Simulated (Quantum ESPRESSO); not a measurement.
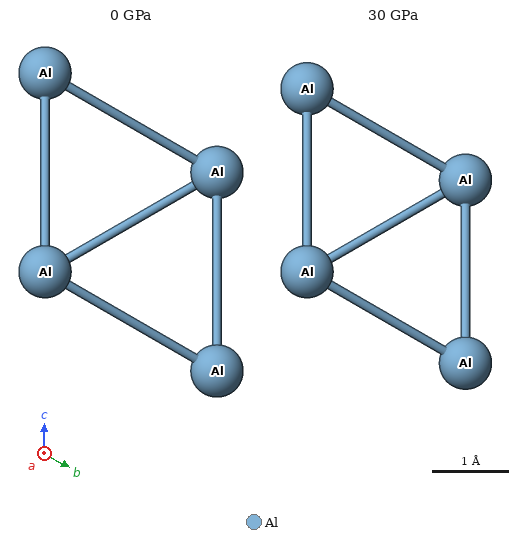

Crystalline Al (set up in Im-3m), relaxed (cell and atoms) at several target pressures. The picture shows the first and the last member. Style: ball-and-stick. Shown: the cell of the calculation, along the a axis.

Computed with Quantum ESPRESSO 7.5: PBEsol, GBRV 1.5 PBEsol. Set-up: plane-wave cutoff 707.5 eV; k-point mesh 12 × 12 × 12; occupations fermi-dirac; smearing width 0.05 eV; no spin polarisation.

```
pressure (GPa)  volume (Å³/atom)  a (Å)
             0            16.585  2.783
             2                 ?      ?
             5            15.613  2.727
            10            14.865  2.683
            20            13.780  2.616
            30            12.972  2.564
```

Q: Estimate the missing row from the others, and compare with the calculation.

A: Murnaghan's form V = V₀(1 + B′P/B₀)^(−1/B′), with V₀ = 16.585 Å³ from the row at zero pressure, fits the other rows with B₀ = 73.8 GPa and B′ = 3.82 (largest miss 0.010 Å³). At 2 GPa it gives 16.585 × (1 + 3.82 × 2/73.8)^(−1/3.82) = 16.163 Å³ per atom. The calculation gives 16.164 Å³/atom (a = 2.759 Å). The estimate is 0.001 Å³/atom too low. From the first member to the last: Al–Al 2.783 → 2.564 Å.

The whole series:

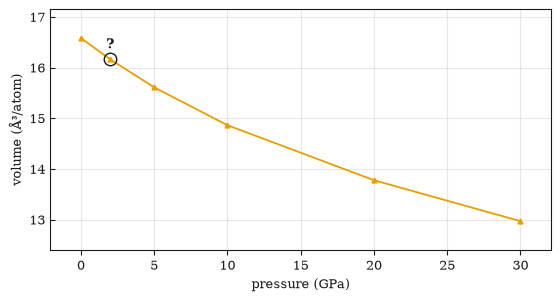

Whether another phase lies lower wasn't checked.

Run times: 6 timed runs behind this (PBEsol cell relaxation) took 6.9 to 8.4 s of wall time each (median 7.7 s), on 2 MPI ranks of Arm Neoverse V2. Launch command: `OMP_NUM_THREADS=1 mpirun -n 2 pw.x -nk 2 -in pw.in > pw.out`. The hosts were shared with other jobs, which can slow a run.
